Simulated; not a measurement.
## Geometry relaxation of Zr$_{16}$S$_{31}$ (part 1 of 5)

Zr$_{16}$S$_{31}$ (defect cell, 47 atoms in the cell), computed with DFT PBE, scalar-relativistic, plane waves, PAW, no spin polarisation.

The structure derives from a Materials Project entry. It belongs to a series of runs on one base structure; here: S vacancy (site d), charge +0, atoms relaxed at the host's cell.

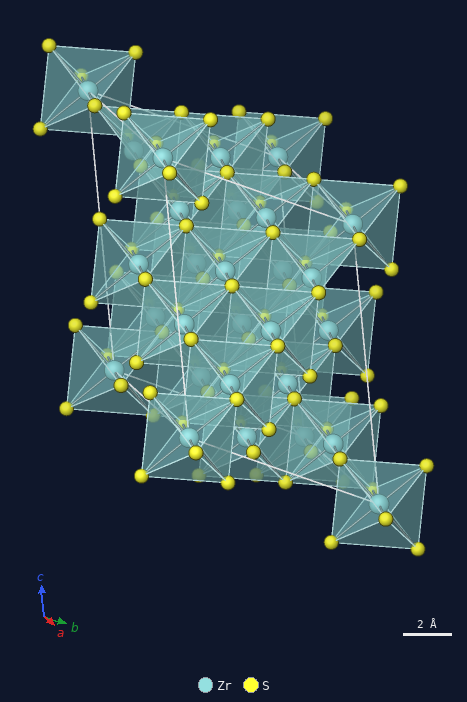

*The input geometry (polyhedral view of the cell of the calculation, seen slightly off an axis; polyhedra are completed across the faces of the cell). An atom can appear more than once, as a periodic image.*

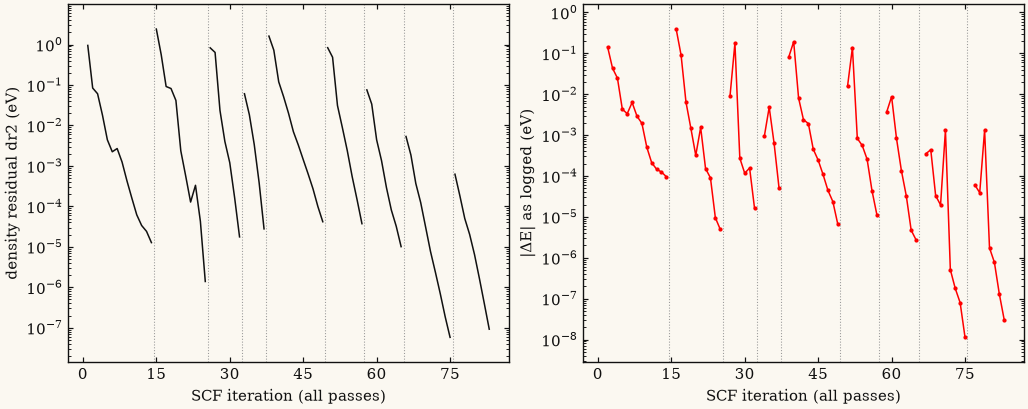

*Convergence of the self-consistent field: density residual dr2 and size of the energy change against the SCF iteration. The dotted lines part the SCF passes of the relaxation: geometry steps, rejected trials and re-solves on a re-selected basis.*

The 9 passes take 5 to 14 iterations each, 83 in all.

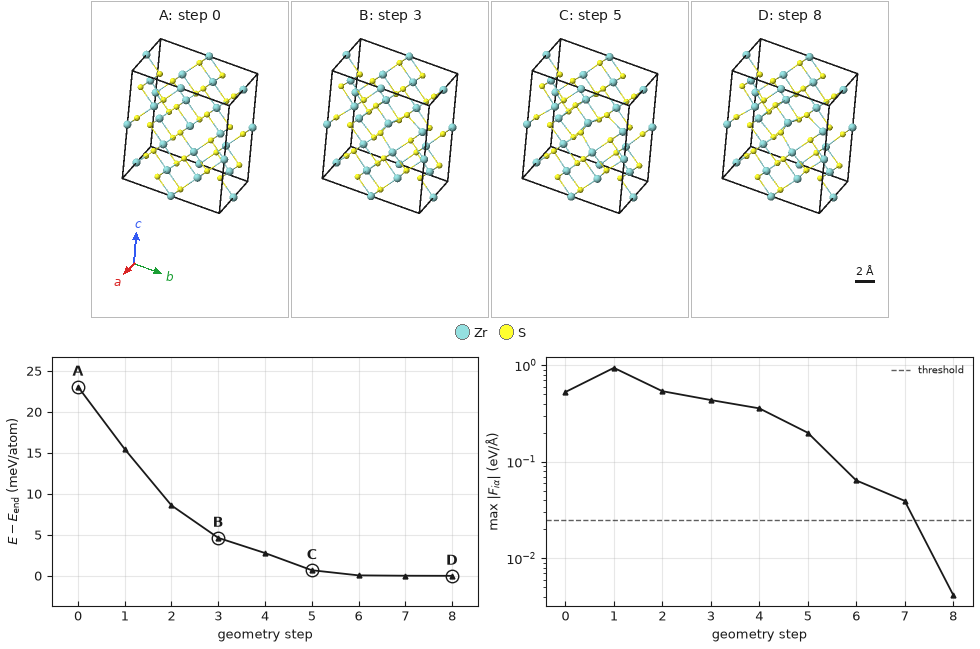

*Frames of the relaxation (ball-and-stick view of the cell of the calculation (origin shifted), seen slightly off an axis) above the curves, on which the letters mark them (the first geometry is step 0 here and step 1 in the log).*

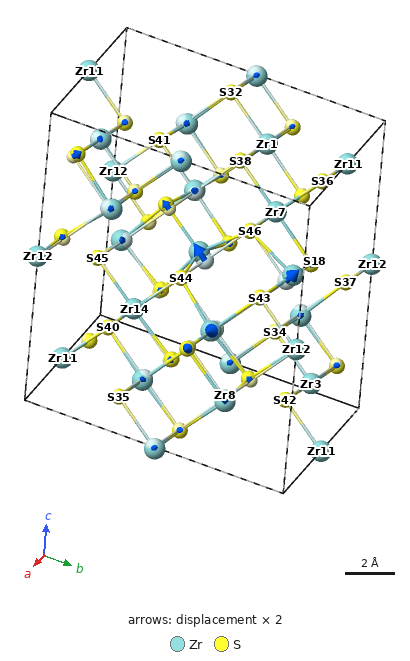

*Start (faint) and end (solid) with the displacements as blue arrows, magnified 2 times (ball-and-stick view of the cell of the calculation (origin shifted), seen slightly off an axis).*

The atom that moves furthest is Zr16 (0.43 Å). By element the largest moves are Zr 0.43 Å, S 0.23 Å. The lattice vectors keep their values. Distances before and after: Zr13–S39 2.574 → 2.385 Å, Zr10–S47 2.574 → 2.675 Å, Zr2–S33 2.574 → 2.665 Å, Zr13–S22 2.574 → 2.516 Å. Among the angles that change: Zr13–S44–Zr16 91.4° → 112.4°, S17–Zr16–S46 180.0° → 160.1°, S44–Zr16–S47 91.4° → 102.9°. The energy falls by 23.1 meV per atom in 8 geometry steps. The largest force component goes from 0.53 to 0.0042 eV/Å. (Atoms are counted from 1 in the order of the input.)

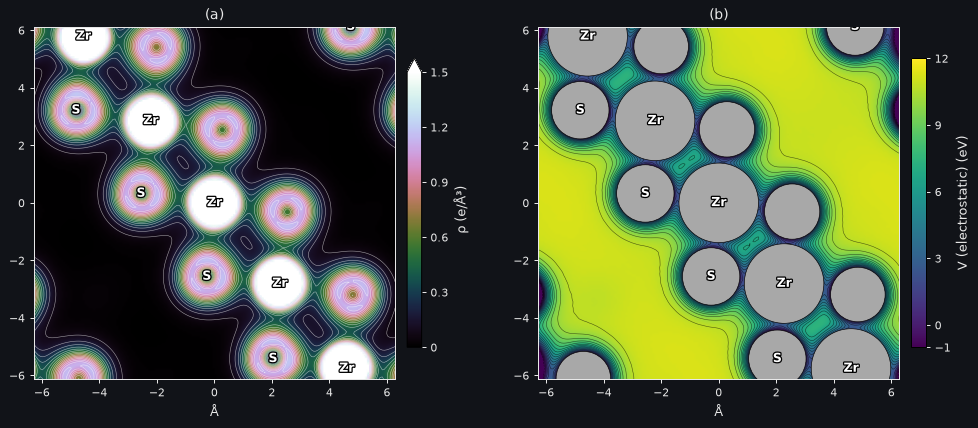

*(a) valence electron density; (b) electrostatic potential energy of an electron on the (011̄) plane of the calculation cell. Grey discs, where drawn, cover atomic cores.*

Atoms in the plane: Zr and S. Zr–S (2.55 Å): ρ is about 0.45 e/Å³ halfway. Zr–S (2.62 Å): ρ at the midpoint is about 0.39 e/Å³. Away from the nuclei the density in this plane falls to 0.003 e/Å³ at its lowest. Outside the cores the potential energy rises away from the atoms and is highest about 2.3 Å from the nearest atoms; outside the discs it spans about 12 eV, and its zero is arbitrary. The plotted fields are those of the smooth pseudo-waves, so they aren't physical inside the PAW spheres.

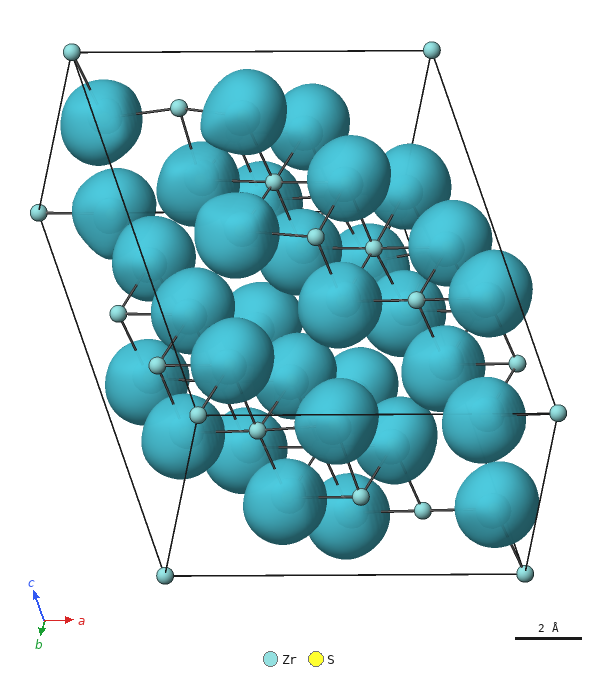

*Isosurface of the ELF at 0.7 (cyan), seen at an oblique angle. Only the valence region is drawn (cores and ρ < 0.01 e/Å³ removed). Sticks mark near contacts. The outline is the calculation cell.*

Profiles from the grid: Zr–S (2.38 Å): the ELF is about 0.45 at the midpoint. Zr–S (2.52 Å): the ELF is about 0.40 at the midpoint (a polar contact without a shared pair, in a metal).

The input and output of the run follow.

Input:
```yaml
crystal:
  lattice:
    - [-7.37041691, -6.3829682806, 6.7579064893]
    - [7.37041691, -6.3829682806, -6.7579064893]
    - [7.37041691, 6.3829682806, 6.7579064893]
  atoms:
    - { symbol: Zr, position: [0.75, 0.875, 0.125] }
    - { symbol: Zr, position: [0.5, 0.5, 0.0] }
    - { symbol: Zr, position: [0.75, 0.125, 0.375] }
    - { symbol: Zr, position: [0.5, 0.75, 0.25] }
    - { symbol: Zr, position: [0.25, 0.375, 0.125] }
    - { symbol: Zr, position: [0.75, 0.375, 0.625] }
    - { symbol: Zr, position: [0.0, 0.0, 0.0] }
    - { symbol: Zr, position: [0.5, 0.0, 0.5] }
    - { symbol: Zr, position: [0.25, 0.625, 0.375] }
    - { symbol: Zr, position: [0.75, 0.625, 0.875] }
    - { symbol: Zr, position: [0.0, 0.25, 0.25] }
    - { symbol: Zr, position: [0.5, 0.25, 0.75] }
    - { symbol: Zr, position: [0.25, 0.875, 0.625] }
    - { symbol: Zr, position: [0.0, 0.5, 0.5] }
    - { symbol: Zr, position: [0.25, 0.125, 0.875] }
    - { symbol: Zr, position: [0.0, 0.75, 0.75] }
    - { symbol: S, position: [0.8095084441, 0.5416666667, 0.5178417774] }
    - { symbol: S, position: [0.0595084441, 0.1666666667, 0.8928417774] }
    - { symbol: S, position: [0.8095084441, 0.7916666667, 0.7678417774] }
    - { symbol: S, position: [0.5595084441, 0.4166666667, 0.6428417774] }
    - { symbol: S, position: [0.0595084441, 0.4166666667, 0.1428417774] }
    - { symbol: S, position: [0.3095084441, 0.0416666667, 0.5178417774] }
    - { symbol: S, position: [0.8095084441, 0.0416666667, 0.0178417774] }
    - { symbol: S, position: [0.5595084441, 0.6666666667, 0.8928417774] }
    - { symbol: S, position: [0.0595084441, 0.6666666667, 0.3928417774] }
    - { symbol: S, position: [0.3095084441, 0.2916666667, 0.7678417774] }
    - { symbol: S, position: [0.8095084441, 0.2916666667, 0.2678417774] }
    - { symbol: S, position: [0.5595084441, 0.9166666667, 0.1428417774] }
    - { symbol: S, position: [0.3095084441, 0.5416666667, 0.0178417774] }
    - { symbol: S, position: [0.5595084441, 0.1666666667, 0.3928417774] }
    - { symbol: S, position: [0.3095084441, 0.7916666667, 0.2678417774] }
    - { symbol: S, position: [0.6904915559, 0.7083333333, 0.2321582226] }
    - { symbol: S, position: [0.4404915559, 0.3333333333, 0.1071582225] }
    - { symbol: S, position: [0.6904915559, 0.9583333333, 0.4821582226] }
    - { symbol: S, position: [0.4404915559, 0.5833333333, 0.3571582225] }
    - { symbol: S, position: [0.1904915559, 0.2083333333, 0.2321582226] }
    - { symbol: S, position: [0.6904915559, 0.2083333333, 0.7321582226] }
    - { symbol: S, position: [0.9404915559, 0.8333333333, 0.1071582225] }
    - { symbol: S, position: [0.4404915559, 0.8333333333, 0.6071582226] }
    - { symbol: S, position: [0.1904915559, 0.4583333333, 0.4821582226] }
    - { symbol: S, position: [0.6904915559, 0.4583333333, 0.9821582226] }
    - { symbol: S, position: [0.9404915559, 0.0833333333, 0.3571582225] }
    - { symbol: S, position: [0.4404915559, 0.0833333333, 0.8571582226] }
    - { symbol: S, position: [0.1904915559, 0.7083333333, 0.7321582226] }
    - { symbol: S, position: [0.9404915559, 0.3333333333, 0.6071582226] }
    - { symbol: S, position: [0.1904915559, 0.9583333333, 0.9821582226] }
    - { symbol: S, position: [0.9404915559, 0.5833333333, 0.8571582226] }
  host:
    lattice:
      - [3.685208455, 0.0, 0.0]
      - [-1.8426042275, 3.1914841403, 0.0]
      - [0.0, 0.0, 6.7579064893]
    atoms:
      - { symbol: Zr, position: [0.0, 0.0, 0.0] }
      - { symbol: S, position: [0.6666666667, 0.3333333333, 0.7856835549] }
      - { symbol: S, position: [0.3333333333, 0.6666666667, 0.2143164451] }
basis:
  ecutwfc: 420
  xc_grid: 2
kpoints:
  mp_grid: { grid: [2, 2, 2], shift: [0.5, 0.5, 0.5] }
hamiltonian:
  xc: pbe
scf:
  occupations: { method: gaussian, width: 0.01 }
output:
  forces: true
  stress: false
  eigenvalues: true
  charged_corrections:
    defect_position: [0.05950844, 0.91666667, 0.64284178]
    epsilon: [[53.0164, 0.0, 0.0], [0.0, 53.0164, 0.0], [0.0, 0.0, 3.7275]]
  write_density: true
  write_potential: true
  elf: true
  volumetric_format: npy
relax:
  adjacent_minimum: "off"
  f_tol: 0.025
  max_steps: 45
```

Command:
```bash
dft run input.yaml --threads 4 --pin off --max-ram 10240MiB --backend cpu --events-out ev --progress --plain --runs-dir out
```

Log:
```
Engine: dft, aarch64-unknown-linux-gnu
Pseudopotentials: kind: paw
Pseudopotential: Zr, paw, valence charge 12, recommended cutoff 420 eV (normal), Zr.paw
Pseudopotential: S, paw, valence charge 6, recommended cutoff 420 eV (normal), S.paw
Functional definition: PBE
  parameter kappa = 0.804
  parameter beta = 0.06672455060314922
  exchange = pbe_x(kappa = kappa, mu = beta*pi^2/3)
  correlation = pbe_c(beta = beta)
Crystal: 47 atoms, lattice volume = 1271.707 Å³
Basis set: ecut = 420 eV, 24871 PW (Γ), exchange–correlation on 160×160×160 points (8 copies of the dense FFT grid, shifted against one another)
Bands: 236, of which v1, the nominal top of the filled ones, is band 189 counted from 1 (188 counted from 0)
Symmetry: 2 space group operations
Space group: Cm (ITA 8), of the structure as read, at distance tolerance 1.1e-4 Å
k-points: 4 of 8 (time reversal used)
Non-local potential: Zr, projectors of the file, l = 0: 3, l = 1: 2, l = 2: 2, l = 3: 2
Non-local potential: S, projectors of the file, l = 0: 2, l = 1: 2, l = 2: 2
PAW form: soft (Blöchl's): semilocal exchange-correlation on the pseudo side does not see the compensation charge
PAW one-centre angular grid: Zr, 590 points (default); XC on 64 Gauss nodes
PAW one-centre angular grid: S, 110 points (default); XC on 64 Gauss nodes
Initial density: superposition of atomic densities (neutral atoms: chi_scale 0, normalization atom), corrected by the library's trained network
Initial wavefunctions: pseudopotential atomic-orbital guess
Functional: x = pbe(κ = 0.804, μ = 0.2195149727645171), c = pbe(β = 0.06672455060314922)
SCF iter   1: F=—  HF=-94976.750281 eV  |F-HF|=—  |Δ(HF+E_count)|=         —  Δρ=3.85e-3  dr2=9.54e-1  ethr=1.77e-3  ⟨swp⟩=6.5  Hψ=3587  notcnv=0  defer=58
preconditioner: auto → Resta (q_TF=auto, 2.229 Å⁻¹)  ε∞=6.5  [insulator: Δε(μ)=0.183 eV  Ē_g=7.051 eV  σ=0.010 eV  W_gap=1.00  n_scr=240 (ndim 8)  ℏωp=16.5 eV  f_vac=0.155  D(μ)=0.00/eV (n_scr^D=0)  ε∞_Penn≈6.5]
SCF iter   2: F=—  HF=-94976.606812 eV  |F-HF|=—  |Δ(HF+E_count)|=   1.43e-1  Δρ=1.62e-3  dr2=8.43e-2  ethr=2.52e-4  ⟨swp⟩=2.0  Hψ=1096  notcnv=0  defer=133
preconditioner: auto → LDOS  [insulator: Δε(μ)=0.034 eV  Ē_g=7.057 eV  σ=0.010 eV  W_gap=0.52  n_scr=240 (ndim 8)  ℏωp=16.5 eV  f_vac=0.155  D(μ)=70.56/eV (n_scr^D=666)  ε∞_Penn≈6.4  β→1.0]
SCF iter   3: F=—  HF=-94976.563473 eV  |F-HF|=—  |Δ(HF+E_count)|=   4.33e-2  Δρ=1.35e-3  dr2=6.09e-2  ethr=2.23e-5  ⟨swp⟩=4.0  Hψ=1527  notcnv=0  defer=165
SCF iter   4: F=—  HF=-94976.588232 eV  |F-HF|=—  |Δ(HF+E_count)|=   2.48e-2  Δρ=7.85e-4  dr2=1.80e-2  ethr=1.61e-5  ⟨swp⟩=3.5  Hψ=1393  notcnv=0  defer=165
SCF iter   5: F=—  HF=-94976.583913 eV  |F-HF|=—  |Δ(HF+E_count)|=   4.32e-3  Δρ=5.72e-4  dr2=4.42e-3  ethr=4.76e-6  ⟨swp⟩=2.0  Hψ=805  notcnv=0  defer=165
SCF iter   6: F=—  HF=-94976.587252 eV  |F-HF|=—  |Δ(HF+E_count)|=   3.34e-3  Δρ=5.15e-4  dr2=2.24e-3  ethr=1.17e-6  ⟨swp⟩=2.0  Hψ=956  notcnv=0  defer=165
SCF iter   7: F=—  HF=-94976.593537 eV  |F-HF|=—  |Δ(HF+E_count)|=   6.29e-3  Δρ=4.30e-4  dr2=2.69e-3  ethr=5.92e-7  ⟨swp⟩=3.0  Hψ=1170  notcnv=0  defer=165
SCF iter   8: F=—  HF=-94976.596436 eV  |F-HF|=—  |Δ(HF+E_count)|=   2.90e-3  Δρ=3.08e-4  dr2=1.25e-3  ethr=5.92e-7  ⟨swp⟩=2.0  Hψ=970  notcnv=0  defer=165
SCF iter   9: F=—  HF=-94976.598374 eV  |F-HF|=—  |Δ(HF+E_count)|=   1.94e-3  Δρ=1.98e-4  dr2=4.28e-4  ethr=3.31e-7  ⟨swp⟩=3.0  Hψ=1165  notcnv=0  defer=165
SCF iter  10: F=—  HF=-94976.598880 eV  |F-HF|=—  |Δ(HF+E_count)|=   5.06e-4  Δρ=1.42e-4  dr2=1.60e-4  ethr=1.13e-7  ⟨swp⟩=2.0  Hψ=1161  notcnv=0  defer=165
SCF iter  11: F=—  HF=-94976.599092 eV  |F-HF|=—  |Δ(HF+E_count)|=   2.11e-4  Δρ=1.08e-4  dr2=6.19e-5  ethr=4.22e-8  ⟨swp⟩=2.0  Hψ=1155  notcnv=0  defer=165
SCF iter  12: F=—  HF=-94976.599239 eV  |F-HF|=—  |Δ(HF+E_count)|=   1.47e-4  Δρ=8.60e-5  dr2=3.37e-5  ethr=1.64e-8  ⟨swp⟩=2.8  Hψ=1159  notcnv=0  defer=165
SCF iter  13: F=—  HF=-94976.599364 eV  |F-HF|=—  |Δ(HF+E_count)|=   1.25e-4  Δρ=6.82e-5  dr2=2.41e-5  ethr=8.92e-9  ⟨swp⟩=2.0  Hψ=1189  notcnv=0  defer=165
SCF iter  14: F=-94976.599536 eV  HF=-94976.599459 eV  |F-HF|=7.61e-5  |Δ(HF+E_count)|=   9.59e-5  Δρ=4.92e-5  dr2=1.27e-5  ethr=4.13e-9  ⟨swp⟩=15.0  Hψ=8314  notcnv=0
SCF 1 converged in 14 iterations: F = -94976.599536 eV  dr2 = 1.27e-5
  greatest PAW one-centre occupation: 0.995 electrons in one spin orbital (limit 2), on the Zr atom at site 14 (counted from 0), in its partial waves of l = 0
relax step   1: F+E_penalty+E_count = -94976.59953551 eV  Δ(F+E_penalty+E_count) = +0.000e0 eV  max|allowed force component| = 5.282e-1 eV/Å  Δτ_max = 0.0000 Å  (14 SCF iters, dr2 threshold 1.56e-5 eV, accepted)
Initial density: handed on by an earlier stage of this run
Initial wavefunctions: those handed on with the density
iter 1 solved again at ethr=6.43e-4 eV; its pass at ethr=3.10e-3 eV (dr2=2.43e0 eV) is discarded
SCF iter   1: F=—  HF=-94977.447969 eV  |F-HF|=—  |Δ(HF+E_count)|=         —  Δρ=7.37e-3  dr2=2.42e0  ethr=6.43e-4  ⟨swp⟩=1.5  Hψ=3241  notcnv=0  defer=152
preconditioner: auto → Resta (q_TF=auto, 2.229 Å⁻¹)  ε∞=6.4  [insulator: Δε(μ)=0.076 eV  Ē_g=7.098 eV  σ=0.010 eV  W_gap=1.00  n_scr=240 (ndim 8)  ℏωp=16.5 eV  f_vac=0.153  D(μ)=0.00/eV (n_scr^D=0)  ε∞_Penn≈6.4]
SCF iter   2: F=—  HF=-94977.054688 eV  |F-HF|=—  |Δ(HF+E_count)|=   3.93e-1  Δρ=4.25e-3  dr2=5.60e-1  ethr=6.39e-4  ⟨swp⟩=3.8  Hψ=1669  notcnv=0  defer=152
SCF iter   3: F=—  HF=-94976.963682 eV  |F-HF|=—  |Δ(HF+E_count)|=   9.10e-2  Δρ=1.69e-3  dr2=9.20e-2  ethr=1.48e-4  ⟨swp⟩=3.0  Hψ=1516  notcnv=0  defer=158
SCF iter   4: F=—  HF=-94976.957236 eV  |F-HF|=—  |Δ(HF+E_count)|=   6.45e-3  Δρ=1.11e-3  dr2=8.20e-2  ethr=2.43e-5  ⟨swp⟩=3.0  Hψ=1179  notcnv=0  defer=161
SCF iter   5: F=—  HF=-94976.955765 eV  |F-HF|=—  |Δ(HF+E_count)|=   1.47e-3  Δρ=7.80e-4  dr2=4.16e-2  ethr=2.17e-5  ⟨swp⟩=2.2  Hψ=819  notcnv=0  defer=161
SCF iter   6: F=—  HF=-94976.955445 eV  |F-HF|=—  |Δ(HF+E_count)|=   3.20e-4  Δρ=2.42e-4  dr2=2.36e-3  ethr=1.10e-5  ⟨swp⟩=1.8  Hψ=787  notcnv=0  defer=161
SCF iter   7: F=—  HF=-94976.956988 eV  |F-HF|=—  |Δ(HF+E_count)|=   1.54e-3  Δρ=1.40e-4  dr2=5.63e-4  ethr=6.25e-7  ⟨swp⟩=2.0  Hψ=1056  notcnv=0  defer=161
SCF iter   8: F=—  HF=-94976.957140 eV  |F-HF|=—  |Δ(HF+E_count)|=   1.52e-4  Δρ=6.15e-5  dr2=1.28e-4  ethr=1.49e-7  ⟨swp⟩=2.2  Hψ=1156  notcnv=0  defer=161
SCF iter   9: F=—  HF=-94976.957231 eV  |F-HF|=—  |Δ(HF+E_count)|=   9.03e-5  Δρ=6.68e-5  dr2=3.32e-4  ethr=3.38e-8  ⟨swp⟩=2.5  Hψ=1162  notcnv=0  defer=161  recentre
SCF iter  10: F=—  HF=-94976.957240 eV  |F-HF|=—  |Δ(HF+E_count)|=   9.56e-6  Δρ=2.36e-5  dr2=4.25e-5  ethr=3.38e-8  ⟨swp⟩=2.0  Hψ=880  notcnv=0  defer=161
SCF iter  11: F=-94976.957245 eV  HF=-94976.957245 eV  |F-HF|=3.09e-9  |Δ(HF+E_count)|=   4.96e-6  Δρ=4.71e-6  dr2=1.39e-6  ethr=4.61e-9  ⟨swp⟩=19.0  Hψ=8443  notcnv=0
SCF 2 converged in 11 iterations: F = -94976.957245 eV  dr2 = 1.39e-6
[... from here on the iterations of each SCF are left out, up to the last one ...]
relax step   2: F+E_penalty+E_count = -94976.95724508 eV  Δ(F+E_penalty+E_count) = -3.577e-1 eV  max|allowed force component| = 9.403e-1 eV/Å  Δτ_max = 0.1410 Å  (11 SCF iters, dr2 threshold 1.74e-5 eV, accepted)
preconditioner: auto → LDOS  [insulator: Δε(μ)=0.020 eV  Ē_g=7.126 eV  σ=0.010 eV  W_gap=0.84  n_scr=240 (ndim 8)  ℏωp=16.5 eV  f_vac=0.152  D(μ)=24.81/eV (n_scr^D=146)  ε∞_Penn≈6.3  β→1.0]
SCF 3 converged in 7 iterations: F = -94977.280225 eV  dr2 = 1.76e-5
relax step   3: F+E_penalty+E_count = -94977.28022482 eV  Δ(F+E_penalty+E_count) = -3.230e-1 eV  max|allowed force component| = 5.390e-1 eV/Å  Δτ_max = 0.1951 Å  (7 SCF iters, dr2 threshold 5.53e-5 eV, accepted)
preconditioner: auto → LDOS  [insulator: Δε(μ)=0.026 eV  Ē_g=7.135 eV  σ=0.010 eV  W_gap=0.94  n_scr=240 (ndim 8)  ℏωp=16.5 eV  f_vac=0.154  D(μ)=12.51/eV (n_scr^D=50)  ε∞_Penn≈6.3  β→1.0]
SCF 4 converged in 5 iterations: F = -94977.466157 eV  dr2 = 2.78e-5
```
